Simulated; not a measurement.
System: MnPtF₆, space group R-3 (No. 148), 8 atoms in the cell.

Space group R-3:H (No. 148). a = 5.163 Å, b = 5.163 Å, c = 14.434 Å, α = 90.00°, β = 90.00°, γ = 120.00°
```json
{"atom": "F", "site": "18f", "symmetry": "1", "x": "0.0480", "y": "0.3190", "z": "0.0800"}
{"atom": "Pt", "site": "3a", "symmetry": "-3.", "x": "0.0000", "y": "0.0000", "z": "0.0000"}
{"atom": "Mn", "site": "3b", "symmetry": "-3.", "x": "0.3333", "y": "0.6667", "z": "0.1667"}
```

Method: DFT with r2SCAN, PAW plane waves, spin-polarised, 4×4×4 k mesh, 500 eV cutoff, cold smearing of 0.24 eV.

Predict the main features of the density of states.

There is a gap; over the k points computed it is 1.75 eV. By projected weight, the top eV of the valence band is Mn 3d (65 %) and F 2p (25 %); the bottom eV of the conduction band is Pt 5d (55 %) and F 2p (35 %). The upper group of valence states starts about 2.3 eV under the valence-band top (which lies at −1.1 eV on this axis), with a gap beneath it; it holds about 11 electrons a cell. The two spin channels differ: the cell has a net moment of 5.0 μB, with spin up in the majority.

The atoms aren't at rest in this cell (largest force 0.8 eV/Å), so the relaxed material can differ. Spin-orbit coupling is left out, which matters for Pt.

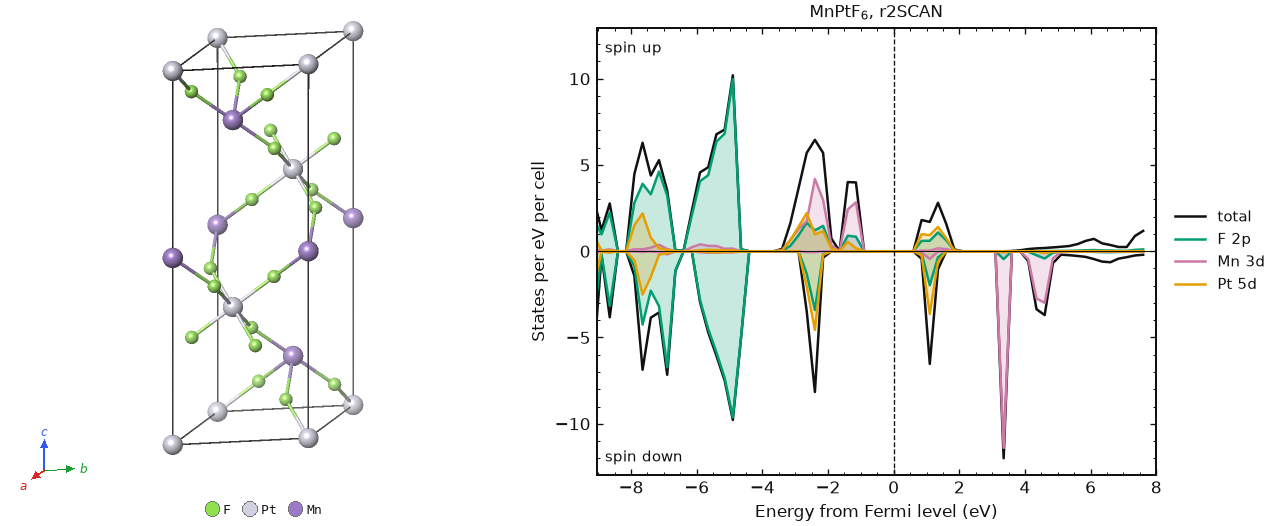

Density of states, beside the structure. Energies are counted from the Fermi level. The partial curves are projected on Löwdin-orthogonalised atomic shells. Spin-down states are drawn negative.

Time and hardware: the run behind this (8 atoms in its input) needed 72 s of wall time on one thread (processor not recorded). The program was a development build.
